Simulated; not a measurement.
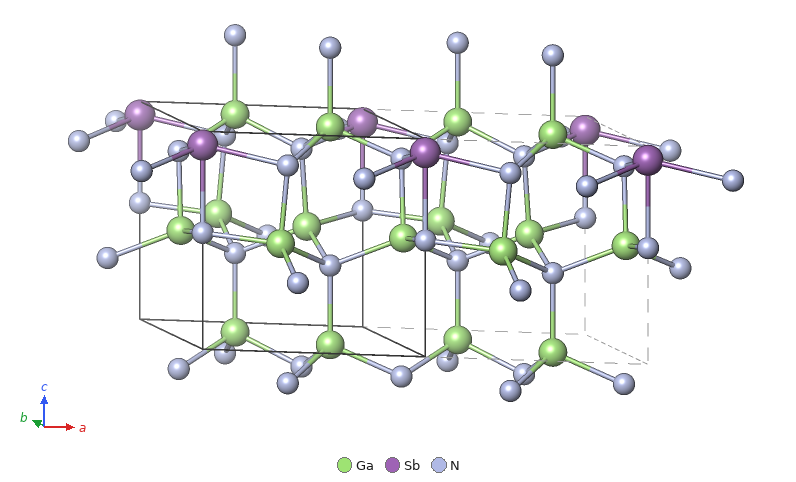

We look at a ball-and-stick model of the crystal slightly off an axis. A 2×1×1 array of cells is drawn; the conventional unit cell has the solid edges. Some atoms of the next cells are drawn as well.

Ga$_{5}$SbN$_{6}$, space group P31m (No. 157), a = 5.65 Å, b = 5.65 Å, c = 5.41 Å, α = 90.00°, β = 90.00°, γ = 120.00°.

Theory: DFT r2SCAN, scalar-relativistic, plane waves, PAW. Numerical settings: a kinetic-energy cutoff of 500 eV, k-points about 0.21 Å⁻¹ apart, Gaussian smearing of 0.02 eV, no spin polarisation.

**Predict the gap.**

A semiconductor at this level, with a gap of 2.07 eV on the k-mesh (the true edges may lie between mesh points, so the gap can be somewhat smaller).

The model was built from a structure listed in the Materials Project, with elements exchanged, so it need not be a known form of the compound. The structure drawn was relaxed with DFT r2SCAN, scalar-relativistic, plane waves, PAW.

The r2SCAN cell relaxation behind this (12 atoms in its input) took 8.6 min of wall time on 2 threads of Arm Neoverse V2, with a peak memory of 0.88 GiB. The host was shared, so the time is rough. The program was a development build.
